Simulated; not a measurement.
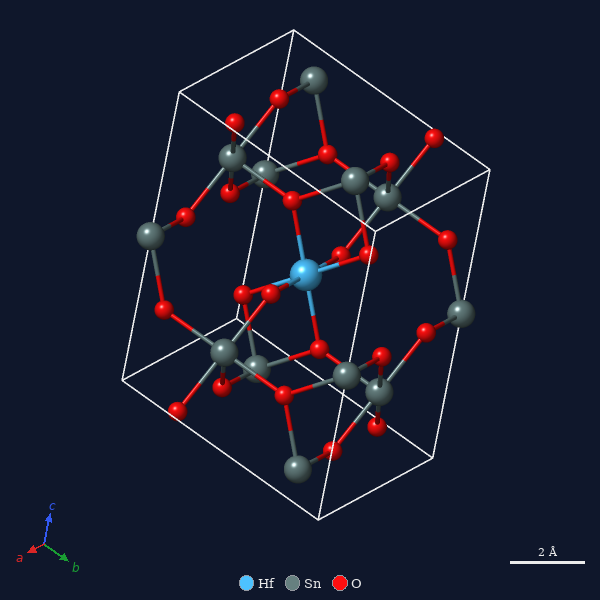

The figure gives a ball-and-stick picture of the atoms, viewed slightly off an axis. The supercell is drawn as a box. The host is SnO₂, in a cell of 24 sites, and the cell is neutral.

**What imperfection does the supercell contain?**

Hafnium on a tin site (a substitutional impurity). It is bonded to six O in a distorted octahedral arrangement at about 2.1 Å. Some metal-metal contacts may not be counted.

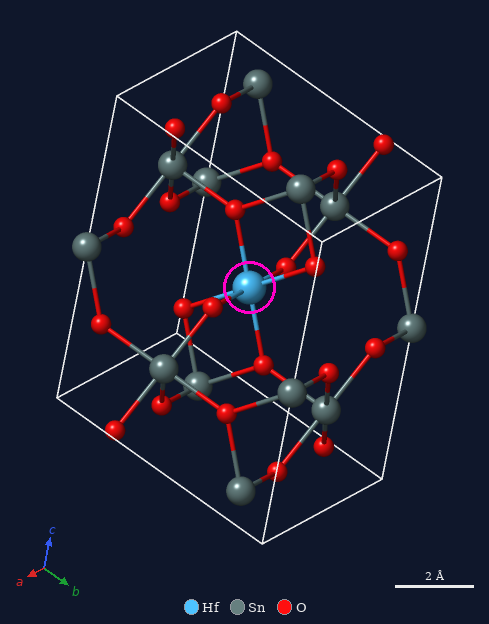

The same cell with a ring at the defect's site.

The atoms were relaxed in the host's cell with DFT PBEsol, scalar-relativistic, plane waves, PAW.

The PBEsol relaxation behind this (24 atoms in its input) needed 11 s on 8 threads of Arm Neoverse V2, with a peak memory of 1.7 GiB. The machine was shared, and the program was a development build.
